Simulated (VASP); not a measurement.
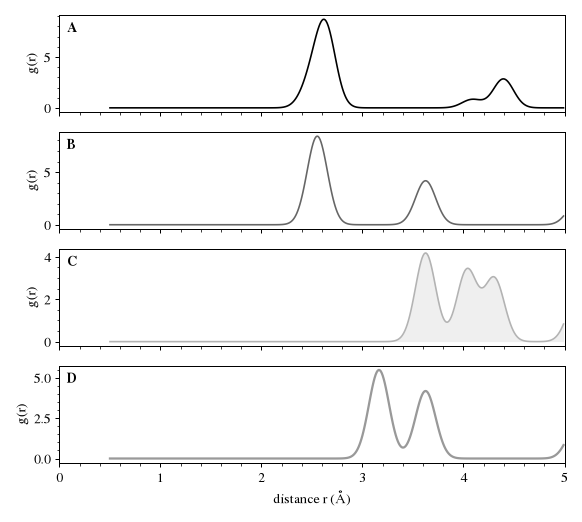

Partial pair correlation functions g(r) computed from the static structure of MnCrAs, each distance broadened by a Gaussian of σ = 0.10 Å. Structure used: the geometry relaxed with VASP, VASP Kohn-Sham DFT of a periodic cell, vdW-DF, VASP PAW PBE potentials, recommended.

```xyz
6
Lattice="3.6267 0.0000 0.0000 0.0000 3.6267 0.0000 0.0000 0.0000 6.5821" Properties=species:S:1:pos:R:3 pbc="T T T"
As    0.0000    1.8133    4.8494
As    1.8133    0.0000    1.7327
Mn    0.0000    0.0000    0.0000
Mn    1.8133    1.8133    0.0000
Cr    0.0000    1.8133    2.3598
Cr    1.8133    0.0000    4.2223
```

Which pair of elements belongs to which panel?

panel A is As–Cr (first distance 2.49 Å); panel B is Mn–Mn (first distance 2.56 Å); panel C is As–As (first distance 3.63 Å); panel D is Cr–Cr (first distance 3.17 Å).

Tabulate the first and second shells, merging distances less than 0.12 Å apart and averaging over sites.

```csv
pair,first shell (Å),neighbours in it,second shell (Å),neighbours in the second
As–Cr,2.49,1 Cr per As,2.64,4
Mn–Mn,2.56,4 Mn per Mn,3.63,4
As–As,3.63,4 As per As,4.04,4
Cr–Cr,3.17,4 Cr per Cr,3.63,4
```

Timing: the vdW-DF cell relaxation behind this (6 atoms in its input) needed 37 min of wall time on one MPI rank of AMD EPYC 9R14 (Zen 4). Launch command: `mpirun -np 1 vasp_std > vasp.out`. The host was shared, so the time is rough.
